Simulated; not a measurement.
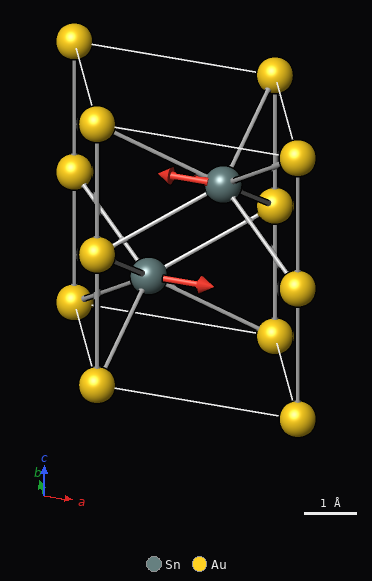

Phonons of crystalline SnAu, space group P6₃/mmc (No. 194), at the zone centre. The optical levels lie at 55 (×2), 92, 109, 112 (×2), 138 (×2), 166 cm⁻¹. One mode is drawn. The red arrows are the displacements of the atoms (eigenvector over the root of the mass), of arbitrary overall length and sign. Style: ball-and-stick. Shown: the cell of the calculation, from a free direction.

Method: DFT LDA, scalar-relativistic, plane waves, PAW. Settings: plane-wave cutoff 420 eV; k-point mesh 12 × 12 × 8; occupations fermi dirac; smearing width 0.15 eV; no spin polarisation.

The frequencies depend somewhat on the k-mesh and the smearing.

Q: To which level does it belong?

A: The level at 112 cm⁻¹. This is the E₂g mode (doubly degenerate; one member of the set is drawn), optical level 4 of 6, counted from below, Raman-active by symmetry. The Au atoms stay at rest; atoms of one kind move against one another, with no net shift of their sublattice.

The LDA phonon run behind this took 4.5 min of wall time on 2 threads of Arm Neoverse V2, with a peak memory of 3.3 GiB. Command: `dft run input.yaml --threads 2 --pin off --max-ram 6144MiB --backend cpu --events-out ev --progress --plain --runs-dir out`. The host was shared, and the program was a development build.
